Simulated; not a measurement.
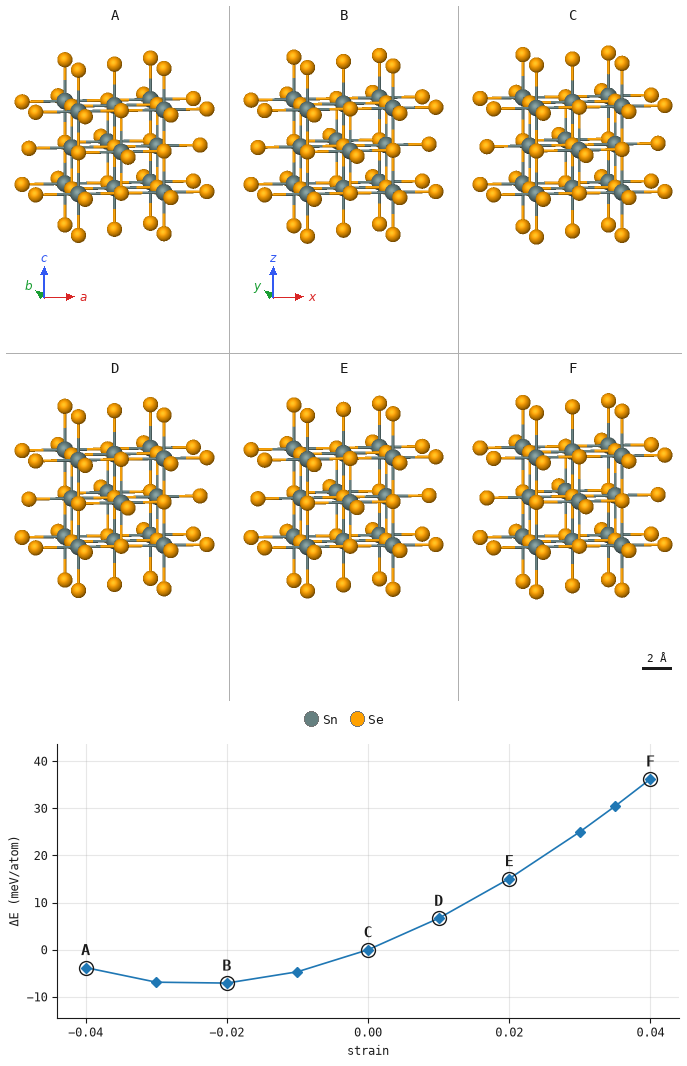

Energy scan for a crystal of SnSe (Fm-3m), in which the cell is strained along z alone, with the atoms kept at their fractional coordinates. x, y and z are the Cartesian axes of the input. The lettered frames are marked on the plot. Style: ball-and-stick. Shown: the conventional cell (4 times the calculation's cell), along the b axis, with a slight tilt. Lengths and directions refer to the drawn axes.

These are results of DFT LDA, scalar-relativistic, plane waves, PAW, not measurements. (plane-wave cutoff 420 eV; k-point mesh 8 × 8 × 8; occupations gaussian; smearing width 0.05 eV; no spin polarisation). Energies (free energies at the smearing named) are counted from the cell as listed in its source, which wasn't relaxed.

Question: What does the scan show?

Answer: The lowest computed point lies at the strain −0.02 (−7.1 meV/atom). The unrelaxed reference is under a pressure of −3.4 GPa, which tilts the curve. The distortion takes the space group from Fm-3m to I4/mmm. At the strain −0.04 the cell of the drawing goes c 6.020 → 5.779 Å.

Run times: 10 of the runs behind this (LDA single point; inputs of 2 atoms) took 1.6 to 3.4 s of wall time each (median 2.9 s), on one thread of Intel Xeon Platinum 8375C (Ice Lake). The hosts were shared, so the times are rough. The program was a development build.
